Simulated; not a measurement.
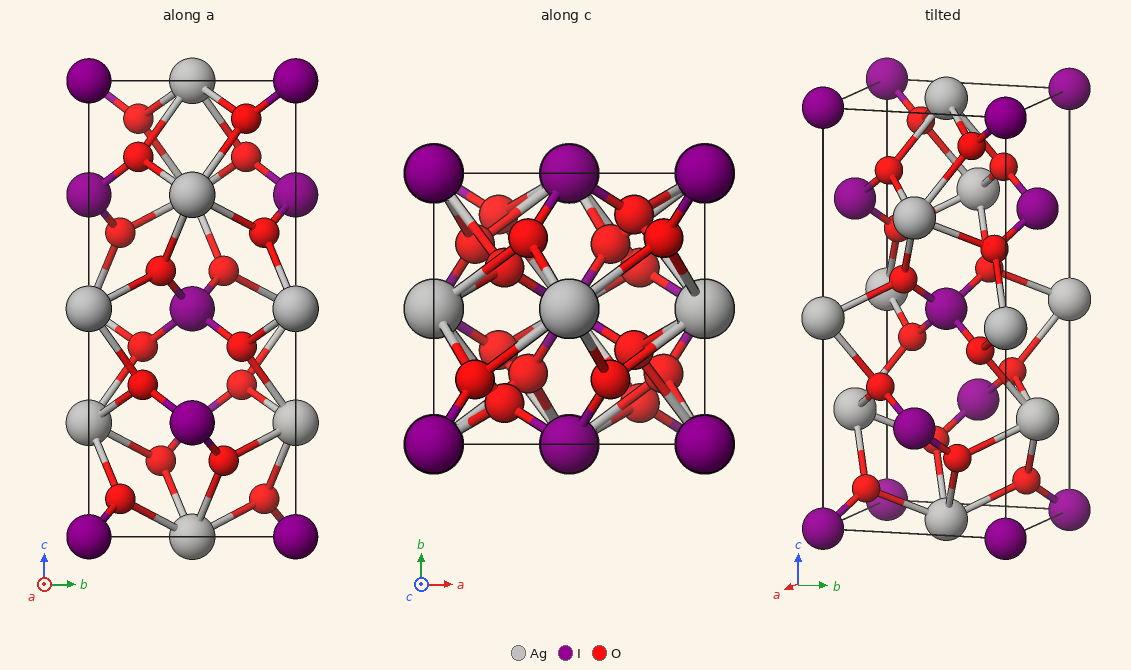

The crystal in a ball-and-stick representation, seen along the a axis, along the c axis and slightly off an axis. One conventional unit cell is outlined, and atoms on its boundary appear in each equivalent place.

Unit-cell dimensions: a = 5.317 Å, b = 5.317 Å, c = 11.723 Å, α = 90.00°, β = 90.00°, γ = 90.00°.

Bonds shown: Ag–O up to 2.74 Å, I–O up to 2.38 Å (cut-off distances).

Q: What is the chemical formula?

A: AgIO4. The cell holds 4 Ag, 4 I, 16 O, counting shared atoms by their share.

Q: Which Bravais lattice does it have?

A: Body-centred tetragonal.

Q: Describe the environment of the I atoms.

A: Each I has four O in a tetrahedral arrangement at about 1.8 Å.

Starting structure: a structure listed in the Materials Project. Earlier steps of the study may have refined or changed the cell and positions. A calculation with the program used it as input.

At this level of theory the cell isn't at rest (force components up to 0.6 eV/Å), so its distances can differ from those at equilibrium, the more so the softer the solid.

The HSE06 single point behind this (12 atoms in its input) took 89 s (wall time) on one NVIDIA H100 GPU, with 2 threads of AMD EPYC 7R13 (Zen 3). The host was shared, and the program was a development build.
